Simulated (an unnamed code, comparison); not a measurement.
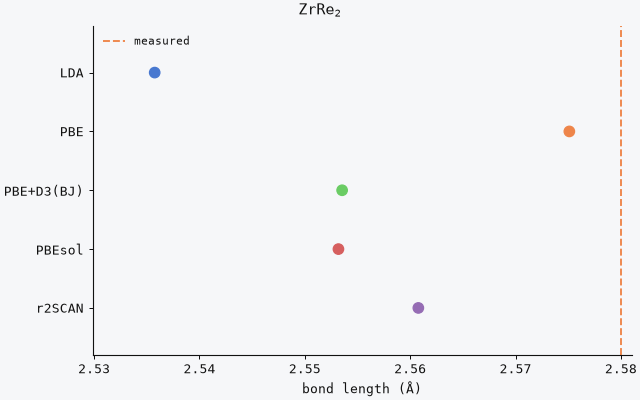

The figure shows the distance Re(h)–Re(h) (2 around Re(h); 2.63 Å in the start structure) by several levels of theory beside the measured value for ZrRe₂, space group P6_3/mmc (No. 194).

Calculation (unnamed code): density functional and related methods for the ideal system with static nuclei, beside a published experiment.

```
                setting  value
measurement temperature  300 K
```

The measurement: powder XRD, Rietveld refinement; arc-melted polycrystal, not annealed.

Settings: LDA: 420 eV, k mesh 9×9×4, own relaxed cell; PBE: 420 eV, k mesh 9×9×4, own relaxed cell; PBE+D3(BJ): 420 eV, k mesh 9×9×4, own relaxed cell; PBEsol: 420 eV, k mesh 9×9×4, own relaxed cell; r2SCAN: 500 eV, k mesh 9×9×4, own relaxed cell.

### What is the measured value?

The measured value is 2.58 Å.

### Which level comes nearest, and how far is each from the measurement?

Nearest: PBE. From nearest to farthest: PBE 2.575 (−0.2 %); r2SCAN 2.561 (−0.7 %); PBE+D3(BJ) 2.554 (−1.0 %); PBEsol 2.553 (−1.0 %); LDA 2.536 (−1.7 %) (values in Å).

Note: about the measurement and the calculation: same bond: the shorter Re(h)–Re(h) distance in the kagome layer.

Notes kept with the whole set of runs made for this paper; some concern runs or levels that aren't shown here:
- Cells, moduli and phonons were computed without spin-orbit coupling.
- The levels differ in their occupations: smearing of 0.1 eV for LDA, PBE+D3(BJ), r2SCAN; smearing of 0.15 eV for PBE, PBEsol.
- A check of the database entry that serves as start cell says: differs from other determinations; not checked by hand. It is no reference to that extent; relaxed levels don't depend on it.

The computed values:

```csv
source,bond length (Å)
LDA,2.536
PBE,2.575
PBE+D3(BJ),2.554
PBEsol,2.553
r2SCAN,2.561
measured,2.580
```

Time and hardware: 10 of the runs behind this (unnamed code; inputs of 12 atoms) needed 2.8 s to 22 min of wall time each (median 91 s), on 4 threads of various Arm Neoverse processors. Of these: PBEsol single point, 2.8 s; PBEsol cell relaxation (3 runs), 33 to 59 s each; LDA cell relaxation, 97 s; PBE cell relaxation, 2.2 min; PBEsol elastic-constant run, 10 min; PBE elastic-constant run, 22 min. The times give a sense of scale, and aren't a controlled comparison. The hosts were shared, and the unnamed code was a development build.
